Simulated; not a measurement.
Given this structure:

```yaml
crystal:
  lattice:
    - [3.16708, 0.00000, 0.00000]
    - [-1.58354, 2.74278, 0.00000]
    - [0.00000, 0.00000, 10.37235]
  atoms:
    - { symbol: Mg, position: [0.00000, 0.00000, 0.00000] }
    - { symbol: O, position: [0.33333, 0.66667, 0.09582] }
    - { symbol: O, position: [0.33333, 0.66667, 0.23751] }
    - { symbol: Mg, position: [0.66667, 0.33333, 0.33333] }
    - { symbol: O, position: [0.00000, 0.00000, 0.42916] }
    - { symbol: O, position: [0.00000, 0.00000, 0.57084] }
    - { symbol: Mg, position: [0.33333, 0.66667, 0.66667] }
    - { symbol: O, position: [0.66667, 0.33333, 0.76249] }
    - { symbol: O, position: [0.66667, 0.33333, 0.90418] }
```

### What crystal do these data define?

It has the composition MgO2. The lattice is rhombohedral (trigonal R) and the space group R-3m (No. 166). There are 9 atoms in the cell: 3 Mg, 6 O. The polyhedra are MgO6 octahedra; they share edges. Mg is linked to six O in a distorted octahedral arrangement at 2.08 Å. Around each O lie three Mg and one O in a distorted tetrahedral arrangement (2.08 Å to Mg, 1.47 Å to O). The bonds build a three-dimensional framework.

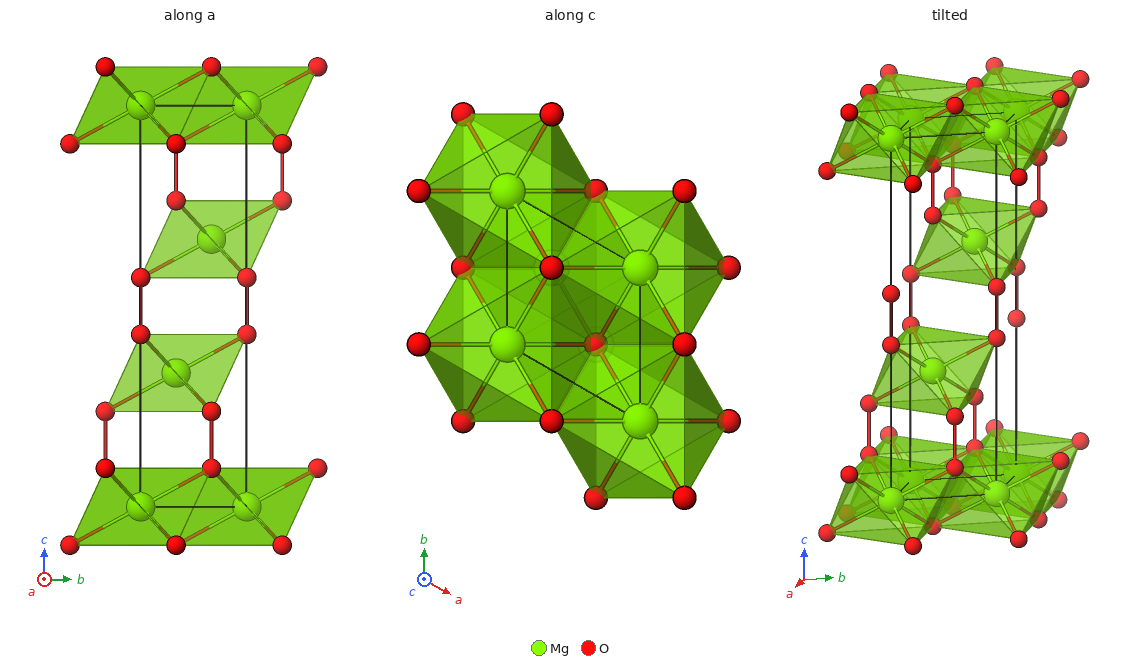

Polyhedral representation of a periodic structure, projected along the a axis, along the c axis and slightly off an axis. The frame is the conventional unit cell; atoms at its boundary are shown with their periodic copies. Some neighbours outside the box are added.

The cell started as a structure listed in the Materials Project. Cell shown after relaxation with DFT PBEsol, scalar-relativistic, plane waves, PAW.

The PBEsol cell relaxation behind this (3 atoms in its input) took 3 min of wall time on 2 threads of Intel Xeon Platinum 8259CL (Skylake/Cascade Lake), with a peak memory of 0.8 GiB. The command was `dft run input.yaml --threads 2 --pin off --max-ram 5120MiB --backend cpu --events-out ev --progress --plain --runs-dir out`. The host was shared, so the time is rough. The program was a development build.
